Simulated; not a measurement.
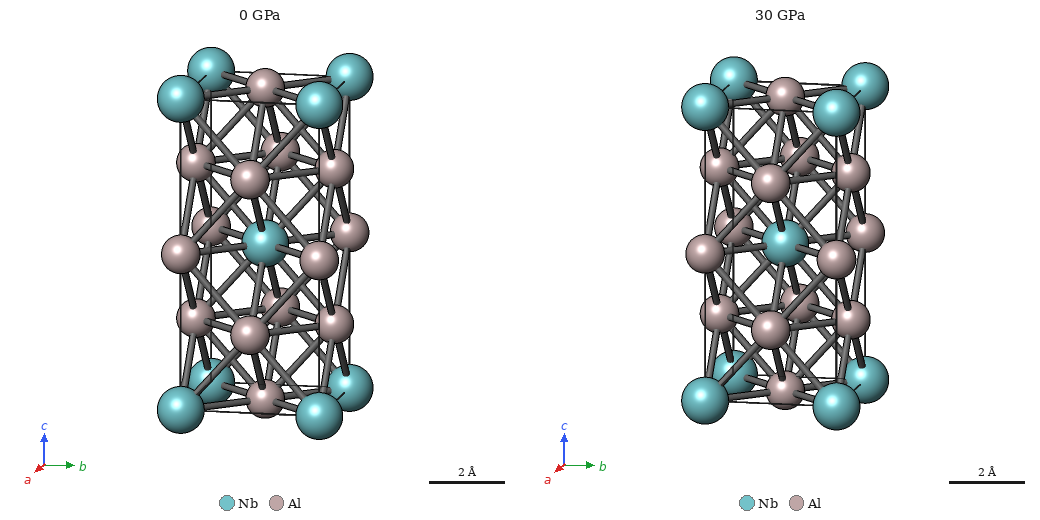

NbAl₃, space group I4/mmm (No. 139), relaxed (cell and atoms) under a series of hydrostatic pressures; the conventional cell is drawn at the lowest and the highest, to one scale (sticks follow a distance rule). The start was a structure listed in the Materials Project. It needn't be the stable form of this composition.

Alike in all runs: unnamed code; functional PBEsol; potentials built-in PAW; cutoff 420 eV; k mesh 10 × 10 × 10 on the run's cell of 4 atoms; occupations fermi-dirac, width 0.05 eV; no spin polarisation; no spin-orbit coupling.

| pressure (GPa) | volume (Å³/atom) | a (Å) | c (Å) |
| --- | --- | --- | --- |
| 0.0 | 15.659 | 3.824 | 8.569 |
| 2.0 | 15.434 | 3.806 | 8.525 |
| 5.0 | 15.125 | 3.781 | 8.464 |
| 10.0 | 14.665 | 3.743 | 8.372 |
| 20.0 | ? | ? | ? |
| 30.0 | 13.306 | 3.627 | 8.091 |

### Fit a third-order Birch-Murnaghan equation to the rows given and use it to fill in the volume that is left out.

The fit gives V0 = 15.66 Å³/atom, B0 = 133 GPa and B0′ = 4.0, which puts the volume at 20.0 GPa at 13.91 Å³/atom. The run gave volume 13.909 Å³/atom; a 3.680 Å; c 8.218 Å.

### Which axis yields most up to 30 GPa?

The axes shrink nearly alike: a −5.1 %, c −5.6 %, against −15.0 % in volume.

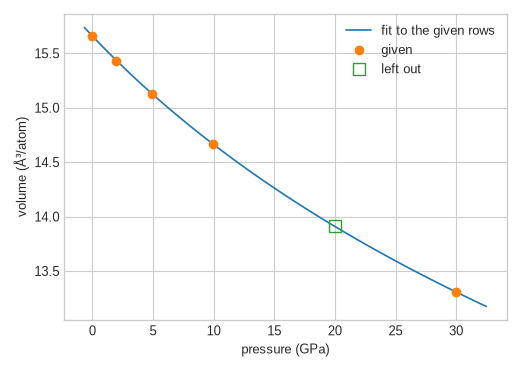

Volume against pressure, with the fit. The structure was kept in its own symmetry, so a change to another phase within this range wouldn't be seen.

Caveat: the plane-wave basis is chosen anew once the cell has moved, so the energies of steps on either side of that aren't comparable.

Cost: 6 timed runs behind this (PBEsol cell relaxation; inputs of 4 atoms) took 17 to 25 s of wall time each (median 19 s), on 2 threads of Arm Neoverse V1. Launch command: `dft run input.yaml --threads 2 --pin off --max-ram 5632MiB --backend cpu --events-out ev --progress --plain --runs-dir out`. The hosts were shared, so the times are rough. The program was a development build.
